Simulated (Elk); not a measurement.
**TlI: 7 runs along one coordinate**

System: TlI (Pm-3m, 2 atoms in the cell).
Method: Kohn-Sham DFT of a periodic cell, PBEsol, APW+lo converged, no spin polarisation (Elk 11.2.3 (patched build)).

The 7 runs differ only in the geometry, by an even scaling of the cell at fixed fractional positions. The structure derives from an entry of the Crystallography Open Database.

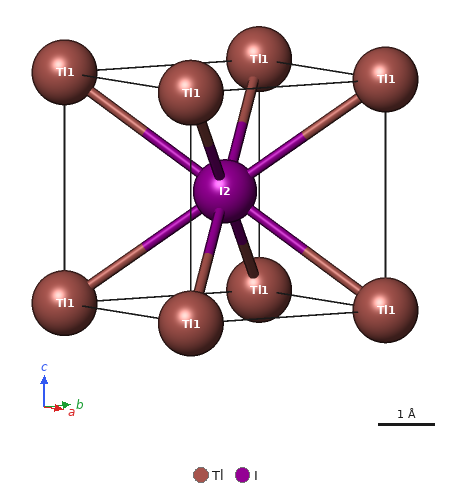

Figure 1. The structure of run 4 (ball-and-stick view of the cell of the calculation, seen at an oblique angle; atoms are numbered from 1 in the order of the input). An atom can appear more than once, as a periodic image.

**Input of run 4**
```
tasks
  0

xctype
  22

rgkmax
  10.0

gmaxvr
  20.0

lmaxapw
  10

lmaxo
  8

nrmtscf
  1.5

nxlo
  2

lorbcnd
  .true.

nempty
  8

epspot
  1e-06

epsengy
  1e-05

maxscl
  120

stype
  3

swidth
  0.001837466

tforce
  .true.

sppath
  './'

avec
  7.93307027118 0.00000000000 0.00000000000
  0.00000000000 7.93307027118 0.00000000000
  0.00000000000 0.00000000000 7.93307027118

atoms
  2
  'Tl.in'
  1
  0.0000000000 0.0000000000 0.0000000000   0.000 0.000 0.000
  'I.in'
  1
  0.5000000000 0.5000000000 0.5000000000   0.000 0.000 0.000

ngridk
  6 6 6
```

Command:
```bash
OMP_NUM_THREADS=2 elk
```

Run 5 has the same physical settings and fractional positions; its lattice vectors (Å) are:
```
   4.225802    0.000000    0.000000
   0.000000    4.225802    0.000000
   0.000000    0.000000    4.225802
```

**Results, with one run withheld**

```tsv
run	volume per atom (Å³)	free energy per atom, from the lowest run given (meV)	gap on the mesh (eV)
1	34.772	0.88	1.28
2	35.511	0.00	1.37
3	36.251	1.31	1.45
4	36.991	4.55	1.52
5	37.731	?	?
6	38.471	15.79	1.65
7	39.211	23.49	1.71
```

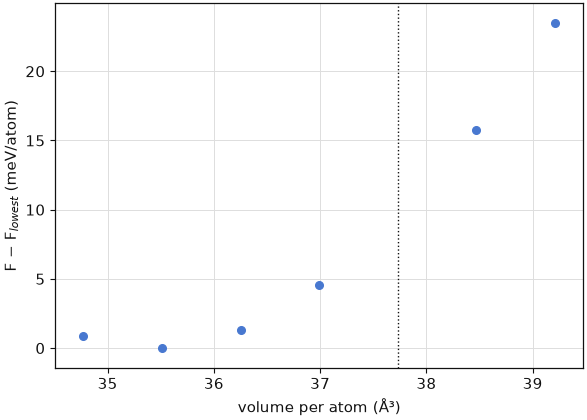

Figure 2. Free energy per atom of the runs given; the dotted line marks run 5.

Estimate the energy of run 5 from the others.

A cubic polynomial in V^(−2/3) (the Birch–Murnaghan form), fitted to the 6 runs given, misses them by at most 0.02 meV per atom. With x = V^(−2/3) − 0.09036 Å⁻², it reads F = 3.6102 − 3047.5 x + 6.3264e+05 x² + 3.9724e+06 x³ (meV per atom). At run 5 it gives 9.43 meV per atom, and the run itself gives 9.44. The fit has its minimum at 35.421 Å³ per atom, where V d²F/dV² gives 22.8 GPa: the bulk modulus at this level, since symmetry fixes the shape and the positions. The gap on the mesh goes, without turning, from 1.28 eV in run 1 to 1.71 eV in run 7; run 5 has 1.59 eV. These are gaps of this functional on this mesh, which can miss the band edges; they aren't the measured gap.

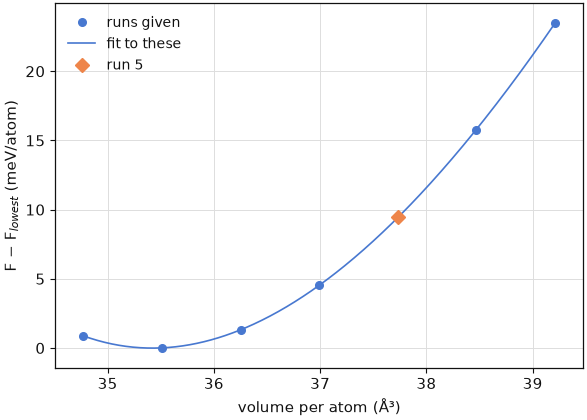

Figure 3. The fit and the withheld run.

**End of the output (run 5)**
```
[...]
 core                        :    98.00000000
 valence                     :    36.00000000
 interstitial                :    3.705345213
 muffin-tins (core leakage)
  species : 1 (Tl)
   atom 1                    :    79.38738475     (  0.3518135651E-04)
  species : 2 (I)
   atom 1                    :    50.90727004     (  0.2004070951E-03)
 total in muffin-tins        :    130.2946548
 total calculated charge     :    133.9997850
 total charge                :    134.0000000
 error                       :   0.2150163058E-03

┌──────────────────────────────┐
│ Self-consistent loop stopped │
└──────────────────────────────┘

Warning : core states of species 2 leak from the muffin-tin :   0.2004070951E-03

Wrote STATE.OUT

Warning : forces can be off the total's slope at a low rgkmax or by a GGA

Forces :
 species :    1 (Tl)
  atom :    1
   Hellmann-Feynman          :     0.00000000    0.00000000    0.00000000
   IBS                       :    -0.00000000    0.00000000    0.00000000
   total force               :    -0.00000000    0.00000000    0.00000000
   total magnitude           :     0.00000000
 species :    2 (I)
  atom :    1
   Hellmann-Feynman          :     0.00000000    0.00000000    0.00000000
   IBS                       :    -0.00000000    0.00000000    0.00000000
   total force               :     0.00000000    0.00000000    0.00000000
   total magnitude           :     0.00000000
```

The program warns: core states of species 2 leak from the muffin-tin; forces can be off the total's slope: 2 to 8 per cent in diamond at rgkmax 7 and under, 4e-4 Ha/bohr in iron by PBE: check them with a larger rgkmax. Spin–orbit coupling is left out, which matters for Tl.

Timing: 7 timed runs behind this (PBEsol equation of state; inputs of 2 atoms) needed 32 to 38 s of wall time each (median 35 s), on 2 threads of Arm Neoverse V2. The hosts were shared, so the times are rough.
